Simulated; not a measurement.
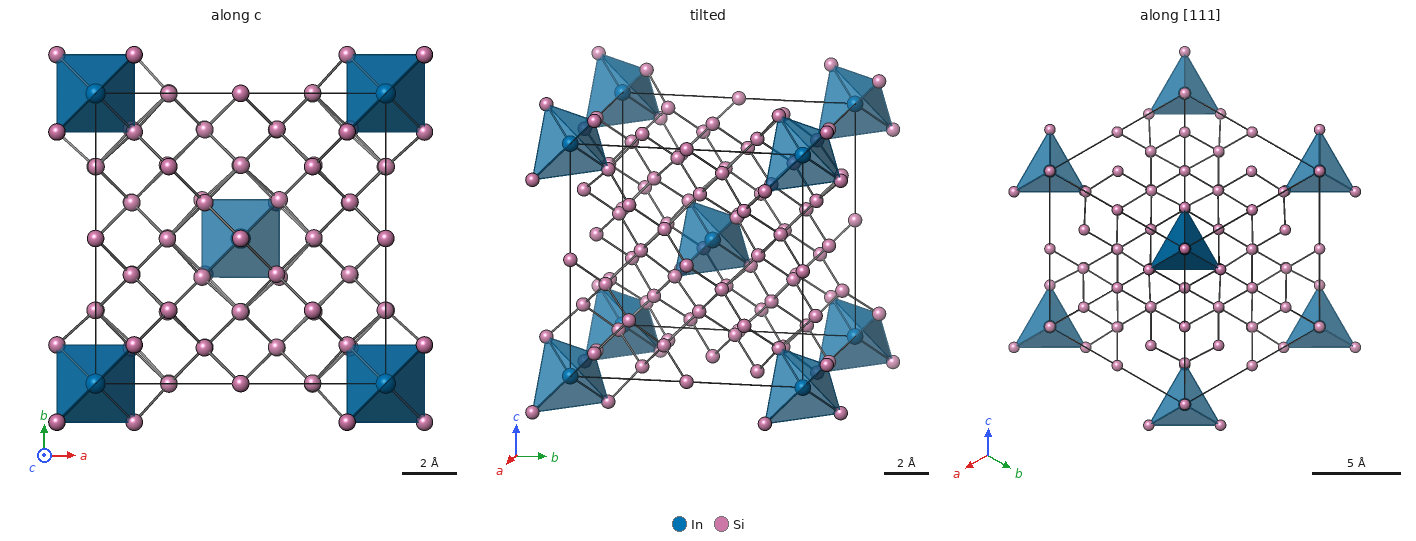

Drawn in the polyhedral manner and seen along the c axis, slightly off an axis and along [111]. The drawn cell (a repeat of the simulation cell) is drawn as a box. Some atoms of the next cells are drawn as well.

- Its composition is InSi$_{31}$.
- Within 0.01 Å the space group is I-43m (No. 217), body-centred cubic.
- In the cell are 2 In, 62 Si, which makes 2 formula units.
- The polyhedra are InSi4 tetrahedra; they share no atoms with one another.
- Each In atom has four Si in a tetrahedral arrangement at about 2.5 Å around it.
- The bonds build a three-dimensional framework.

The structure was taken from a structure listed in the Materials Project, repeated into a supercell with a point defect put in. The atoms were relaxed in a fixed cell with DFT r2SCAN, scalar-relativistic, plane waves, PAW.

Time and hardware: the r2SCAN relaxation behind this (32 atoms in its input) needed 84 s of wall time on 8 threads of AMD EPYC (Zen 3), with a peak memory of 2.4 GiB. The host was shared, so the time is rough. The program was a development build.
